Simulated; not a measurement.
**A Fermi-surface study of LaIr₂ (space group Fd-3m, No. 227)**

Input file:

```yaml
crystal:
  lattice:
    - [0.0, 3.843, 3.843]
    - [3.843, 0.0, 3.843]
    - [3.843, 3.843, 0.0]
  atoms:
    - { symbol: La, position: [0.5, 0.5, 0.5] }
    - { symbol: La, position: [0.75, 0.75, 0.75] }
    - { symbol: Ir, position: [0.125, 0.125, 0.125] }
    - { symbol: Ir, position: [0.625, 0.125, 0.125] }
    - { symbol: Ir, position: [0.125, 0.125, 0.625] }
    - { symbol: Ir, position: [0.125, 0.625, 0.125] }
basis:
  ecutwfc: 420
kpoints:
  mp_grid: { grid: [10, 10, 10] }
hamiltonian:
  xc: pbe
  pseudopotentials: { kind: paw_fr }
scf:
  occupations: { method: gaussian, width: 0.05 }
output:
  forces: true
  eigenvalues: true
  eigenstates:
    nscf_kmesh: { grid: [24, 24, 24] }
    top_band: c12
    de_dk: true
    localisation: true
  stress: true
checkpoint:
  write: ck
  compress: false
  write_wavefunctions: false
  write_every: 100000
magnetization:
  noncollinear: true
  spin_orbit: true
```

Launched as:

```sh
dft run input.yaml --threads 2 --pin off --max-ram 5120MiB --backend cpu --events-out ev --progress --plain --runs-dir out
```

All numbers here come from DFT PBE, spin-orbit coupling, plane waves, PAW; levels and slopes on a dense k mesh at the converged density. Non-magnetic. With an inversion centre and no moment every band is doubly degenerate; a pair is shown and named once. The levels come from a k mesh of 24×24×24 points. Cell and positions as given, without relaxation (residual pressure 4 GPa).

### 1. The sheets

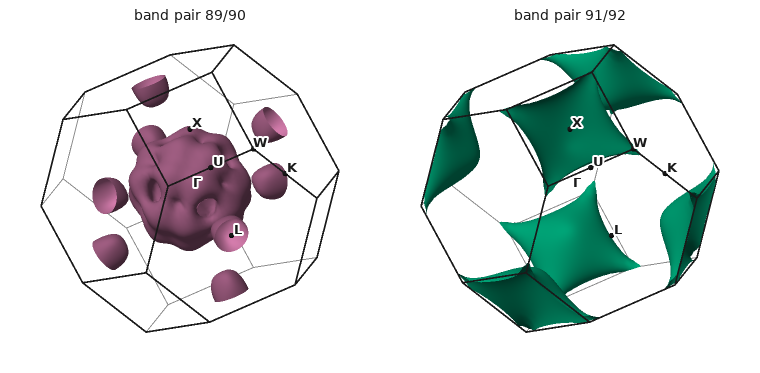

The figure shows the computed Fermi surface of this crystal. Each panel holds one band. The brighter face of a sheet looks towards empty states.

What does each sheet look like, and where are the electron and hole pockets?

Answer. Two doubly degenerate bands cross the Fermi level; this is a three-dimensional metal.

Band pair 89/90: one hole pocket centred at Γ (7.5 % of the zone) and four hole pockets centred at L (each 0.38 % of the zone).
Band pair 91/92: an open electron network that joins neighbouring zones in all directions (9.0 % of the zone).
A pocket cut by a face of the zone is counted once with the part on the opposite face.
The shape of the surface of band pair 89/90 changes its kind within 0.03 eV of this level, so small parts may appear, vanish, join or separate.

### 2. Speeds

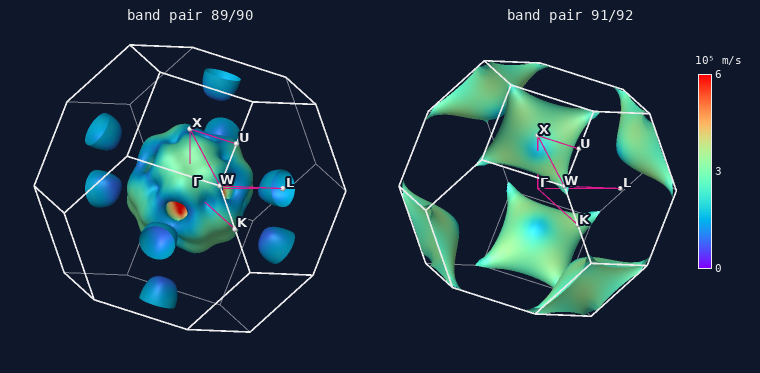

Fermi surface of this crystal, coloured by the Fermi speed.

Give the range and mean of the Fermi speed for each band.

Answer. Band pair 89/90: 0.97 to 5.0 × 10⁵ m/s over most of the sheet, 1.8 × 10⁵ m/s on average over states. Band pair 91/92: 2.1 to 3.4 × 10⁵ m/s over most of the sheet, 2.9 × 10⁵ m/s on average over states.

Which of these bands adds most to the density of states at the Fermi level?

Answer. Band pair 89/90, with 2.4 of 3.7 states/eV per cell.

### 3. Weight on the atoms

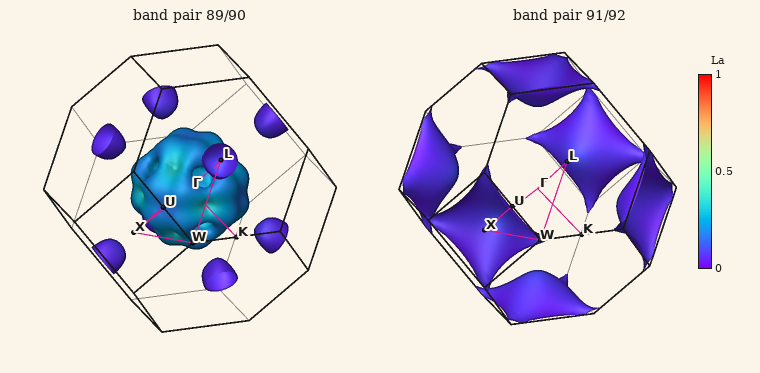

Fermi surface of this crystal, coloured by the weight of the states on La (Voronoi cells).

How much La character do the sheets have, and what else?

Answer. Band pair 89/90: Ir (83 %) and La (17 %). Band pair 91/92: Ir (93 %); La holds 7 %.

### 4. Cuts and bands

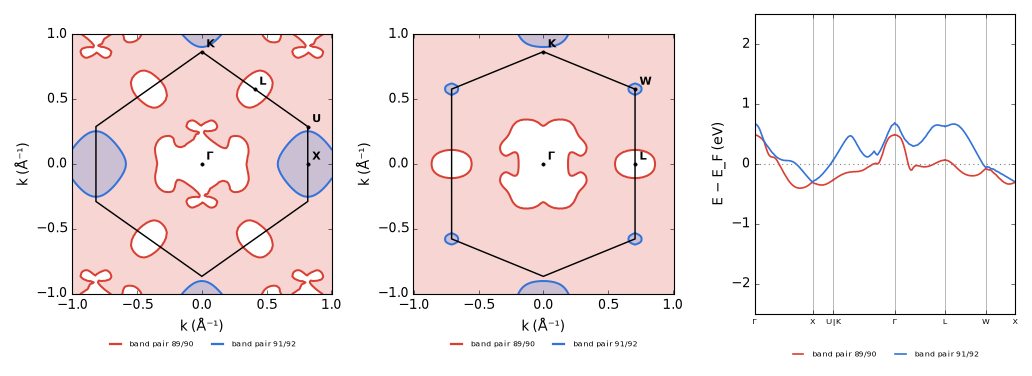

This crystal: cuts through the Fermi surface in the plane through Γ, X and L and the plane through Γ, L and W, filled states shaded, and the bands that cross the Fermi level.

Give each band's level at the labelled points, in eV from the Fermi level.

Answer.
| band | Γ | X | L | W | K | U |
| --- | --- | --- | --- | --- | --- | --- |
| band pair 89/90 | +0.49 | −0.30 | +0.07 | −0.07 | −0.27 | −0.27 |
| band pair 91/92 | +0.68 | −0.30 | +0.63 | −0.06 | +0.06 | +0.06 |

Negative values are filled states.

Necks and pockets thinner than about two mesh steps aren't resolved, so separate pockets may in truth be joined.

The run (self-consistency and the dense mesh) took 35 min on 2 threads of Arm Neoverse N1, with other jobs on the host, peak memory 3.8 GiB.
